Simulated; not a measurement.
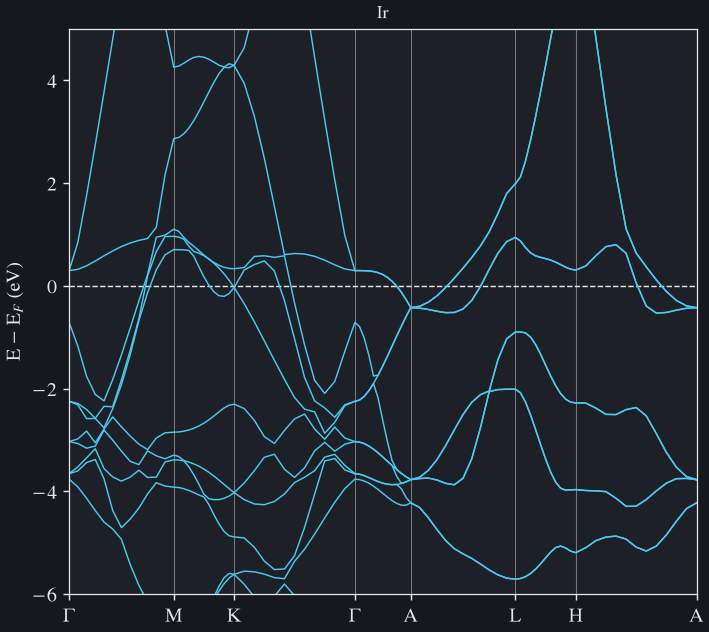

Band structure. Energies are counted from the Fermi level. The path runs straight from each named point to the next.

### What lattice type does the k path imply?

A hexagonal (primitive) lattice: the path Γ–M–K–Γ–A–L–H–A runs through the special points of its Brillouin zone.

System: hcp Ir, space group P6_3/mmc, 2 atoms in the cell; a = 2.751 Å, c = 4.462 Å (hexagonal axes).

Computed with an electronic-structure code: LDA, all-electron LAPW, no spin polarisation, no spin-orbit coupling, 8×8×5 k mesh, Fermi-Dirac smearing of 0.05 eV.

### Is there a gap at the Fermi level?

A metal: 5 bands cross the Fermi level along this path.

### On which lines of the path do bands cross the Fermi level?

Bands cross the Fermi level on Γ–M, M–K, K–Γ, Γ–A, A–L and H–A, and not on L–H.

Spin-orbit coupling is left out, which matters for Ir. The k mesh is thin for a metal, so its Fermi level is uncertain. The cell is at −17 GPa in this functional. This isn't the form of Ir at room conditions, which is fcc. Bands are joined in order of energy, so crossings between the computed points show as kinks or gaps.

Timing: the LDA band structure behind this (2 atoms in its input) took 32 s on one thread of Intel Xeon Platinum 8259CL (Skylake/Cascade Lake), with a peak memory of 0.38 GiB. The command was `dft run input.yaml --threads 1 --pin off --max-ram 3072MiB --backend cpu --events-out ev --progress --plain --runs-dir out`. The host was shared with other jobs. The program was a development build.
